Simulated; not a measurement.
**Geometry relaxation of TiO2 (part 2 of 2)**

TiO2 (I4₁/amd, 6 atoms in the cell); DFT PBE, scalar-relativistic, plane waves, PAW, no spin polarisation; cutoff 420 eV, 10×10×10 k-mesh, Gaussian smearing of 0.02 eV. The structure derives from a Materials Project entry.

Geometry of the input (Å; fractional positions):
```
-1.8913  1.8913  4.8075
1.8913  -1.8913  4.8075
1.8913  1.8913  -4.8075
Ti 0.0000  0.0000  0.0000
Ti 0.7500  0.2500  0.5000
O  0.9572  0.4572  0.5000
O  0.2072  0.2072  -0.0000
O  0.5428  0.0428  0.5000
O  0.7928  0.7928  0.0000
```

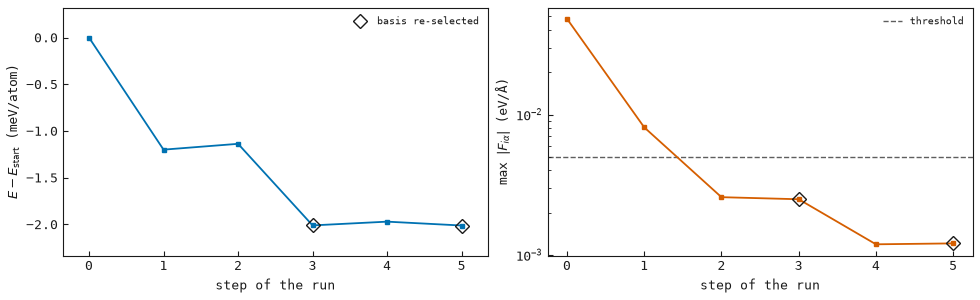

*Progress of the relaxation, step by step (the first geometry is step 0 here and step 1 in the log).*

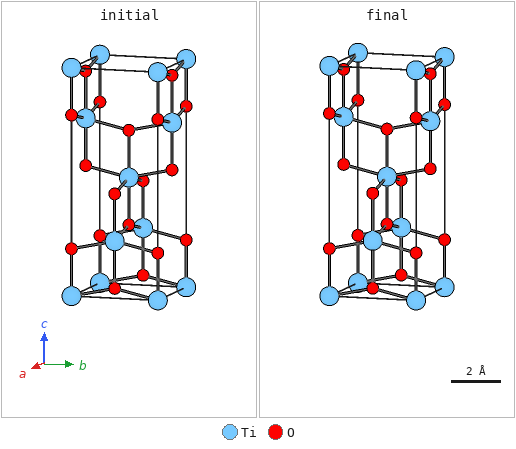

*Before (left) and after (right) the relaxation, at one scale (ball-and-stick view of the cell 2 times as large as that of the calculation, set on its symmetry axes, seen slightly off an axis).*

The energy falls by 2.0 meV per atom in 3 geometry steps. Largest force component: 0.048 eV/Å at the start, 0.0012 eV/Å at the end. Pressure: 3.41 GPa at the start and 0.01 GPa at the end. 1 further SCF at an unchanged geometry re-selected the plane-wave basis for the new cell. The largest moves relative to the cell, 0.007 Å, are those of O3, O4, O5 and O6. Ti stays in place. The volume changes by +1.8 %, with a = b 3.783 → 3.799 Å (+0.4 %), c 9.615 → 9.698 Å (+0.9 %). Distances before and after: Ti1–O4 1.992 → 2.002 Å, Ti1–O3 1.936 → 1.946 Å. The space group stays I4_1/amd (No. 141). The energy change given includes the shifts at the re-selections in mid-walk, which come without any move. A last SCF at the same geometry on a re-selected plane-wave basis shifts the energy by next to nothing (0.0 meV per atom). (Atoms are counted from 1 in the order of the input.)

```
basis re-selected at this cell: Δ(F+E_penalty+E_count) = -2.488e-4 eV, ΔP = +0.004 GPa vs the last step (what re-selecting the basis moved, of the pressure what is left beyond the Pulay correction that the steps carried, after the strain that the cell walked since its last selection, with what the two solves' SCF thresholds leave and, on support functions, any second-order correction that the steps lacked; it is no measure of the basis error at this ecutwfc). This SCF's stress stands 4.27e-2 GPa from its target on what of the cell is left free (relax.cell.stress_tol is 5.00e-2 GPa) and its largest allowed force component is 1.21e-3 eV/Å (relax.f_tol is 5.00e-3 eV/Å): within both
SCF converged after 6 iterations
Free energy (F): -7277.499881 eV
Harris-Foulkes:  -7277.499881 eV  (|F-HF|=2.46e-11)
Internal energy: -7277.499881 eV  (E = F + TS)
E sigma→0 (E₀):  -7277.499881 eV
Fermi energy:    8.031777 eV
--- Per-component energies (eV) ---
  E_band       = -471.277997
  E_kinetic    = 1244.866128
  E_local      = -3616.079410  (includes V_loc(G=0)·N_el)
  E_nonlocal   = 196.372323
  E_hartree    = 1401.054515
  E_xc         = -492.101567
  E_vxc        = -623.122974  (∫ρ·V_xc dr)
  E_paw        = -2721.733817  (= ΣΔE_a)
  E_vpaw       = -475.433290  (= ΣTr[D̂ρ^β])
  E_aug_tail   = 0.010155  (compensation charges beyond the density's cutoff)
  E_ewald      = -3289.888208
  E_smearing   = -0.000000  (= −TS)
  E_closure    = 0.000000  (closes the sum)
  Σ components = -7277.499881   (vs F -7277.499881, Δ=0.00e0)
--- Forces (eV/Å), atoms counted from 1 ---
  atom   1  Ti     0.00000000     0.00000000     0.00000000
  atom   2  Ti    -0.00000000    -0.00000000     0.00000000
  atom   3  O     -0.00000000     0.00000000     0.00121000
  atom   4  O      0.00000000     0.00000000     0.00121000
  atom   5  O      0.00000000    -0.00000000    -0.00121000
  atom   6  O     -0.00000000     0.00000000    -0.00121000
  max |Σ_I F_I| component: 7.59e-18 eV/Å
--- Stress (GPa, compression-positive) ---
       -0.006595      -0.000000       0.000000
       -0.000000      -0.006595      -0.000000
       -0.000000      -0.000000       0.042668
  P = ⅓ Tr σ = 0.0098 GPa (0.098 kbar)
--- Band table (eV; the first three rows and the last of 102) ---
  k-point 0: bands = ["-49.4288", "-49.3770", "-25.8692", "-25.6527", "-25.6527", "-25.5907", "-25.5907", "-25.5140", "-10.5818", "-9.5620", "-9.4885", "-9.1078", "3.0921", "3.1959", "3.1959", "3.5992", "4.9839", "4.9839", "5.0111", "6.1820", "6.1820", "6.1906", "6.5542", "6.5542", "9.0993", "9.7675", "10.9560", "10.9560", "10.9616", "10.9616"]
  k-point 1: bands = ["-49.4272", "-49.3779", "-25.8680", "-25.6692", "-25.6585", "-25.6000", "-25.5911", "-25.5112", "-10.4896", "-9.5073", "-9.4498", "-9.0839", "2.9968", "3.0803", "3.0863", "3.6136", "4.7909", "5.0728", "5.1208", "5.9631", "5.9821", "6.0955", "6.2370", "6.6691", "9.5077", "9.8301", "10.5330", "10.7377", "10.7945", "10.9070"]
  k-point 2: bands = ["-49.4225", "-49.3806", "-25.8649", "-25.7089", "-25.6730", "-25.6245", "-25.5900", "-25.5091", "-10.2351", "-9.3698", "-9.3436", "-9.0234", "2.6289", "2.8478", "3.0395", "3.7096", "4.3879", "4.8723", "5.0807", "5.3417", "5.4058", "5.8482", "6.3823", "6.7739", "9.8654", "10.0888", "10.2570", "10.5613", "10.6013", "11.0310"]
  k-point 101: bands = ["-49.4030", "-49.4030", "-25.6945", "-25.6945", "-25.6732", "-25.6732", "-25.5700", "-25.5700", "-10.0368", "-10.0368", "-9.3555", "-9.3555", "3.2735", "3.2735", "3.3445", "3.3445", "5.0053", "5.0053", "5.6446", "5.6446", "5.7408", "5.7408", "6.8728", "6.8728", "9.4226", "9.4226", "10.6839", "10.6839", "11.2432", "11.2432"]
--- Relaxed structure (4 steps of the walk, 4 accepted, 2 SCFs on fresh bases) ---
  F+E_penalty+E_count = -7277.49988148 eV   max|allowed force component| = 1.210e-3 eV/Å   (the final SCF, on the basis selected at the relaxed cell)
  cell:  # Å, volume = 69.9883 Å³
    - [-1.8995999942002522, 1.8995999942002522, 4.848873193759167]
    - [1.8995999942002522, -1.8995999942002522, 4.848873193759167]
    - [1.8995999942002522, 1.8995999942002522, -4.848873193759167]
  atoms:
    - { symbol: Ti, position: [-4.5104513351362185e-20, -4.5104513351362125e-20, -1.3325755187652035e-35] }
    - { symbol: Ti, position: [0.75, 0.24999999999999997, 0.49999999999999994] }
    - { symbol: O, position: [0.9564814581700518, 0.45648145817005176, 0.49999999999999994] }
    - { symbol: O, position: [0.2064814581700517, 0.2064814581700517, -1.610556709430503e-35] }
    - { symbol: O, position: [0.5435185418299483, 0.04351854182994832, 0.5] }
    - { symbol: O, position: [0.7935185418299483, 0.7935185418299483, -1.756446193869778e-34] }
```

### Trajectory as extended XYZ (Å, eV, eV/Å), 6 frames, from step=1 to step=6
```
6
Lattice="-1.8913 1.8913 4.8075 1.8913 -1.8913 4.8075 1.8913 1.8913 -4.8075" Properties=species:S:1:pos:R:3:forces:R:3 step=1 energy=-7277.48781 pressure_GPa=3.41
Ti    0.0000    0.0000    0.0000    0.0000   0.0000   0.0000
Ti    0.0000    1.8913    2.4038    0.0000   0.0000   0.0000
O     0.0000    1.8913    4.3955    0.0000   0.0000   0.0481
O     0.0000    0.0000    1.9918    0.0000   0.0000   0.0481
O     0.0000    1.8913    0.4120    0.0000   0.0000  -0.0481
O     0.0000    0.0000    7.6232    0.0000   0.0000  -0.0481
6
Lattice="-1.8974 1.8974 4.8313 1.8974 -1.8974 4.8313 1.8974 1.8974 -4.8313" Properties=species:S:1:pos:R:3:forces:R:3 step=2 energy=-7277.49501 pressure_GPa=0.98
Ti    0.0000    0.0000    0.0000    0.0000   0.0000   0.0000
Ti    0.0000    1.8974    2.4157    0.0000   0.0000   0.0000
O     0.0000    1.8974    4.4144    0.0000   0.0000   0.0081
O     0.0000    0.0000    1.9988    0.0000   0.0000   0.0081
O     0.0000    1.8974    0.4169    0.0000   0.0000  -0.0081
O     0.0000    0.0000    7.6639    0.0000   0.0000  -0.0081
6
Lattice="-1.8998 1.8998 4.8429 1.8998 -1.8998 4.8429 1.8998 1.8998 -4.8429" Properties=species:S:1:pos:R:3:forces:R:3 step=3 energy=-7277.49463 pressure_GPa=0.01
Ti    0.0000    0.0000    0.0000    0.0000   0.0000   0.0000
Ti    0.0000    1.8998    2.4214    0.0000   0.0000   0.0000
O     0.0000    1.8998    4.4230    0.0000   0.0000  -0.0026
O     0.0000    0.0000    2.0016    0.0000   0.0000  -0.0026
O     0.0000    1.8998    0.4198    0.0000   0.0000   0.0026
O     0.0000    0.0000    7.6842    0.0000   0.0000   0.0026
6
Lattice="-1.8998 1.8998 4.8429 1.8998 -1.8998 4.8429 1.8998 1.8998 -4.8429" Properties=species:S:1:pos:R:3:forces:R:3 step=4 energy=-7277.49987 pressure_GPa=0.15
Ti    0.0000    0.0000    0.0000    0.0000   0.0000   0.0000
Ti    0.0000    1.8998    2.4214    0.0000   0.0000   0.0000
O     0.0000    1.8998    4.4230    0.0000   0.0000  -0.0025
O     0.0000    0.0000    2.0016    0.0000   0.0000  -0.0025
O     0.0000    1.8998    0.4198    0.0000   0.0000   0.0025
O     0.0000    0.0000    7.6842    0.0000   0.0000   0.0025
6
Lattice="-1.8996 1.8996 4.8489 1.8996 -1.8996 4.8489 1.8996 1.8996 -4.8489" Properties=species:S:1:pos:R:3:forces:R:3 step=5 energy=-7277.49963 pressure_GPa=0.01
Ti    0.0000    0.0000    0.0000    0.0000   0.0000   0.0000
Ti    0.0000    1.8996    2.4244    0.0000   0.0000   0.0000
O     0.0000    1.8996    4.4268    0.0000   0.0000   0.0012
O     0.0000    0.0000    2.0024    0.0000   0.0000   0.0012
O     0.0000    1.8996    0.4220    0.0000   0.0000  -0.0012
O     0.0000    0.0000    7.6953    0.0000   0.0000  -0.0012
6
Lattice="-1.8996 1.8996 4.8489 1.8996 -1.8996 4.8489 1.8996 1.8996 -4.8489" Properties=species:S:1:pos:R:3:forces:R:3 step=6 energy=-7277.49988 pressure_GPa=0.01
Ti    0.0000    0.0000    0.0000    0.0000   0.0000   0.0000
Ti    0.0000    1.8996    2.4244    0.0000   0.0000   0.0000
O     0.0000    1.8996    4.4268    0.0000   0.0000   0.0012
O     0.0000    0.0000    2.0024    0.0000   0.0000   0.0012
O     0.0000    1.8996    0.4220    0.0000   0.0000  -0.0012
O     0.0000    0.0000    7.6953    0.0000   0.0000  -0.0012
```

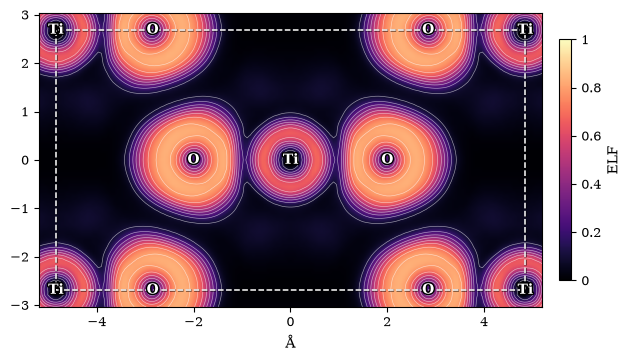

*Electron localisation function on the (110) plane of the conventional cell.*

Atoms in the plane: Ti and O. Ti–O (2.00 Å): the ELF is about 0.20 at the midpoint. The strong features right at Ti lie inside the PAW spheres (semicore, d or f shells) and say nothing about bonding. The plotted fields are those of the smooth pseudo-waves, so they aren't physical inside the PAW spheres.

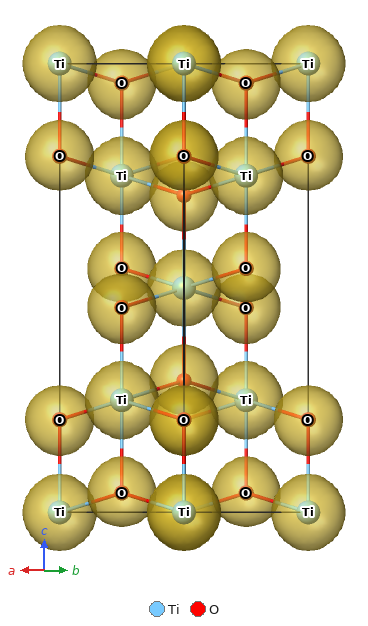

*Isosurface of the valence pseudo-density at 1 e/Å³ (yellow), seen along [110]. Sticks mark near contacts. The outline is the cell set on symmetry axes.*

At this value the density breaks into separate islands; it holds about 70 % of the electrons treated as valence (semicore included). It is pinched off along the Ti–O (1.95 Å) and Ti–O (2.00 Å) contacts. On the grid the lowest density along these lines, outside the cores, is 0.72 e/Å³ (Ti–O, 1.95 Å) and 0.64 e/Å³ (Ti–O, 2.00 Å).

The PBE cell relaxation behind this (6 atoms in its input) took 13 s of wall time on 8 threads of Arm Neoverse V1, with a peak memory of 0.6 GiB. Command: `dft run input.yaml --threads 8 --pin off --max-ram 16384MiB --backend cpu --events-out ev --progress --plain --runs-dir out`. The host was shared, and the program was a development build.
